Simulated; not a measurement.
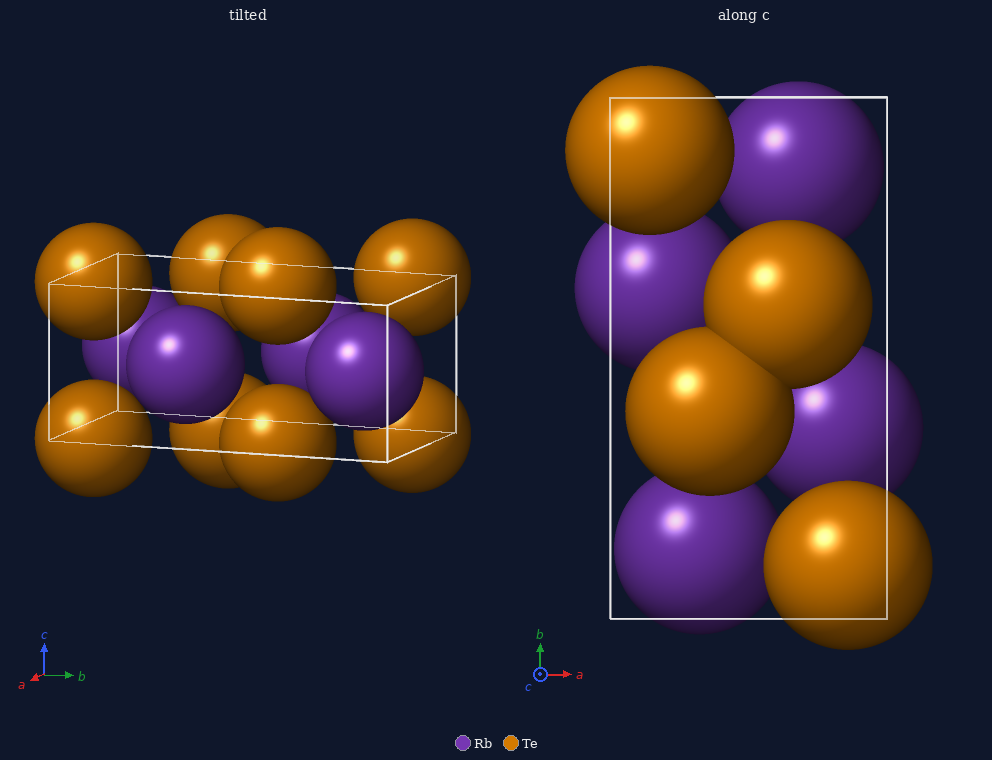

Crystal structure, space-filling style, seen slightly off an axis and along the c axis. The parallelepiped is the conventional unit cell. Cell: a = 5.973 Å, b = 11.277 Å, c = 4.946 Å, α = 90.00°, β = 90.00°, γ = 90.00°.

- Formula: RbTe.
- Its lattice is primitive orthorhombic, its space group Pbam (No. 55).
- With Z = 4, the cell contains 4 Rb, 4 Te.
- Te bonds to eight Rb and one Te (about 3.7 to 4.1 Å to Rb, 2.9 Å to Te).

The structure was taken from a structure listed in the Materials Project. Earlier steps of the study may have refined or changed the cell and positions. It went into a calculation with the program.

Timing: the run behind this (8 atoms in its input) took 39 s (wall time) on 4 threads (processor not recorded). The program was a development build.
